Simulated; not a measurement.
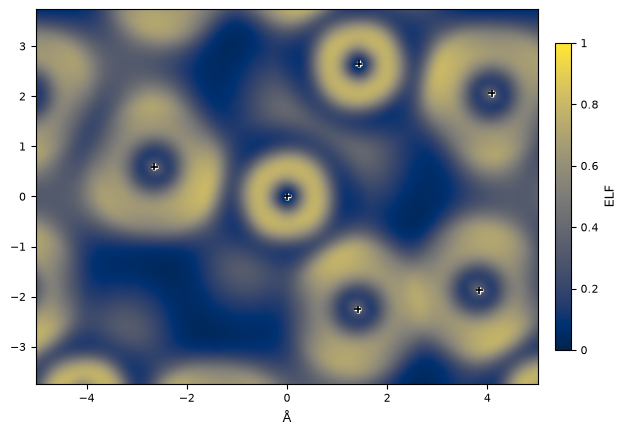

The electron localisation function on a plane through atoms (crosses mark nuclei in the plane).

Computed with DFT PBEsol, scalar-relativistic, plane waves, PAW.

Candidates:
A. NbAs$_{2}$, a = 9.33 Å, b = 3.36 Å, c = 7.77 Å, α = 90.00°, β = 119.38°, γ = 90.00°. Space group C2/m.
B. NbRu, a = 3.14 Å, b = 3.14 Å, c = 3.14 Å, α = 90.00°, β = 90.00°, γ = 90.00°. Space group Pm-3m; computed without spin polarisation.

**Which candidate gave the map?**

Candidate A: NbAs$_{2}$ on the (010) plane of the conventional cell, which holds Nb and As. As–As (2.45 Å): the ELF peaks at about 0.75 between the atoms. Nb–As (2.66 Å): the ELF is about 0.50 at the midpoint.

Cost: of two timed runs behind this, the shorter took 5.7 s of wall time and the longer 88 s, on one thread of AMD EPYC 9R45 (Zen 5) or Intel Xeon 6975P-C (Granite Rapids). Shared hosts; development build.
